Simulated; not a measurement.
System: Ge, space group I4_1/amd (No. 141).

Starting cell:
```yaml
crystal:
  lattice:
    - [-2.56301, 2.56301, 1.39666]
    - [2.56301, -2.56301, 1.39666]
    - [2.56301, 2.56301, -1.39666]
  atoms:
    - { symbol: Ge, position: [0.25000, 0.75000, 0.50000] }
    - { symbol: Ge, position: [0.50000, 0.50000, 0.00000] }
```

One of the inputs:
```
crystal:
  lattice:
    - [-2.574489719, 2.574489719, 1.3974126432]
    - [2.574489719, -2.574489719, 1.3974126432]
    - [2.574489719, 2.574489719, -1.3974126432]
  atoms:
    - { symbol: Ge, position: [0.25, 0.75, 0.5] }
    - { symbol: Ge, position: [0.5, 0.5, 0.0] }
basis:
  ecutwfc: 420
kpoints:
  mp_grid: { grid: [16, 16, 16] }
hamiltonian:
  xc: pbesol
scf:
  occupations: { method: gaussian, width: 0.1 }
output:
  forces: true
  stress: true
  eigenvalues: true
relax:
  adjacent_minimum: "off"
  f_tol: 0.005
  max_steps: 80
  cell: { stress_tol: 0.05 }
```

Run as:
```bash
dft run input.yaml --threads 1 --pin off --max-ram 2560MiB --backend cpu --events-out ev --progress --plain --runs-dir out
```

Method: third-order Birch-Murnaghan fit to density functional energies at scaled volumes of the given relaxed cell, shape and atoms relaxed at each volume; energies count from the fitted minimum; plane waves with PAW datasets, Γ-centred k mesh. Level: PBEsol, no spin polarisation.

```
       setting     value
   wave cutoff    420 eV
        k mesh  16×16×16
   occupations  Gaussian
smearing width    0.1 eV
```

Describe the result: the energy above the minimum and pressure against volume. The volume takes the values 16.148, 16.698, 17.248, 17.799, 18.349, 18.900, 19.450, 20.184 Å³/atom.

A third-order Birch–Murnaghan fit gives V0 = 18.35 Å³/atom, B0 = 79.8 GPa and B′ = 4.5. The energy above the minimum is 83.2 meV/atom at volume 16.148 Å³/atom and 38.3 meV/atom at 20.184 Å³/atom; the lowest computed point is at volume 18.349 Å³/atom (−0.1 meV/atom), and no other minimum shows. The pressure falls from 13.62 GPa at volume 16.148 Å³/atom to −6.07 GPa at 20.184 Å³/atom, and changes sign near 18.35 Å³/atom. The solid is metallic at every point.

```json
{"volume (Å³/atom)": "16.148", "energy above the minimum (meV/atom)": "83.2", "pressure (GPa)": "13.62"}
{"volume (Å³/atom)": "16.698", "energy above the minimum (meV/atom)": "44.0", "pressure (GPa)": "9.31"}
{"volume (Å³/atom)": "17.248", "energy above the minimum (meV/atom)": "18.5", "pressure (GPa)": "5.68"}
{"volume (Å³/atom)": "17.799", "energy above the minimum (meV/atom)": "4.3", "pressure (GPa)": "2.61"}
{"volume (Å³/atom)": "18.349", "energy above the minimum (meV/atom)": "-0.1", "pressure (GPa)": "0.00"}
{"volume (Å³/atom)": "18.900", "energy above the minimum (meV/atom)": "3.9", "pressure (GPa)": "-2.21"}
{"volume (Å³/atom)": "19.450", "energy above the minimum (meV/atom)": "14.9", "pressure (GPa)": "-4.06"}
{"volume (Å³/atom)": "20.184", "energy above the minimum (meV/atom)": "38.3", "pressure (GPa)": "-6.07"}
```

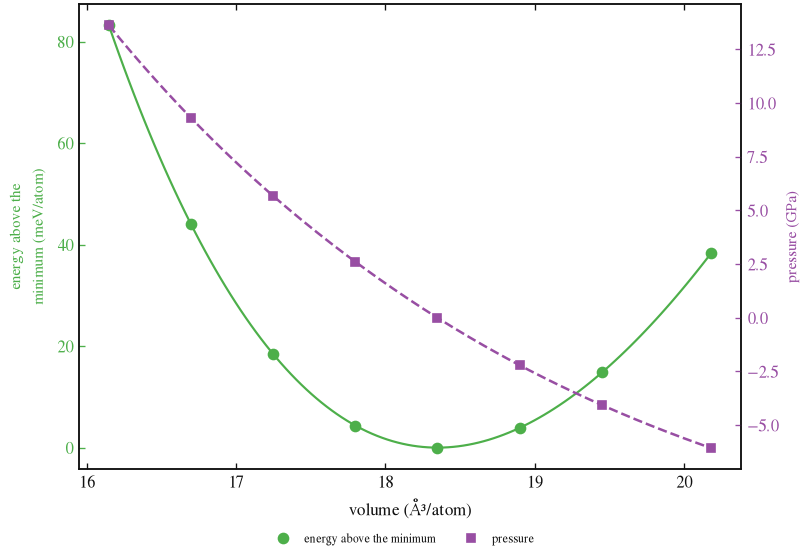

Wall times with 2 atoms in the input, where recorded: PBEsol fixed-volume relaxation (7 runs), 28 to 36 s each; PBEsol cell relaxation, 54 s. They ran on one thread of Arm Neoverse V2. Each time covers all that its run computed. The hosts were shared with other jobs. The program was a development build.
